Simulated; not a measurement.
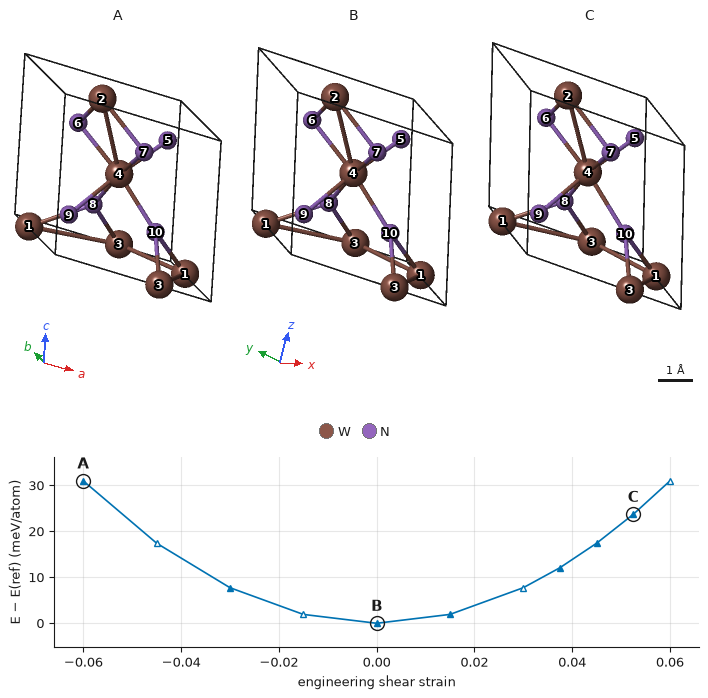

Energy scan for solid W2N3 (Cm), in which the cell is strained in shear in the yz plane, with the atoms kept at their fractional coordinates. x, y and z are the Cartesian axes of the input. The lettered frames are marked on the plot. Hollow markers are points alike by symmetry, not computed again. A ball-and-stick model of the cell of the calculation, seen slightly off an axis.

Method: DFT PBEsol, scalar-relativistic, plane waves, PAW. Settings: plane-wave cutoff 420 eV; k-point mesh 10 × 10 × 8; occupations gaussian; smearing width 0.15 eV; no spin polarisation. Energies (free energies at the smearing named) are counted from the relaxed crystal.

**Read off the main features of the energy profile.**

The lowest computed point lies at the strain 0.00 (0.0 meV/atom). The curvature at zero strain, (1/V) d²E/dε², is about 260 GPa; it is C₄₄ with clamped ions. The distortion takes the space group from Cm to P1. At the strain −0.06 the cell of the drawing goes a 4.954 → 4.955 Å, b 4.954 → 4.955 Å, c 5.315 → 5.318 Å, α 99.1° → 102.0°, β 99.1° → 96.2°.

The computed points:

```csv
engineering shear strain,E − E(ref) (meV/atom)
−0.0600,31.0
−0.0450,17.4
−0.0300,7.7
−0.0150,1.9
0.0000,0.0
0.0150,1.9
0.0300,7.7
0.0375,12.1
0.0450,17.4
0.0525,23.7
0.0600,31.0
```

Points that are alike by symmetry were computed once.

Cost: 7 of the runs behind this (PBEsol single point; inputs of 10 atoms) took 87 s to 1.8 min of wall time each (median 1.8 min), on 2 threads of Intel Xeon Platinum 8259CL (Skylake/Cascade Lake). Launch command: `dft run input.yaml --threads 2 --pin off --max-ram 5120MiB --backend cpu --events-out ev --progress --plain --runs-dir out`. The hosts were shared with other jobs. The program was a development build.
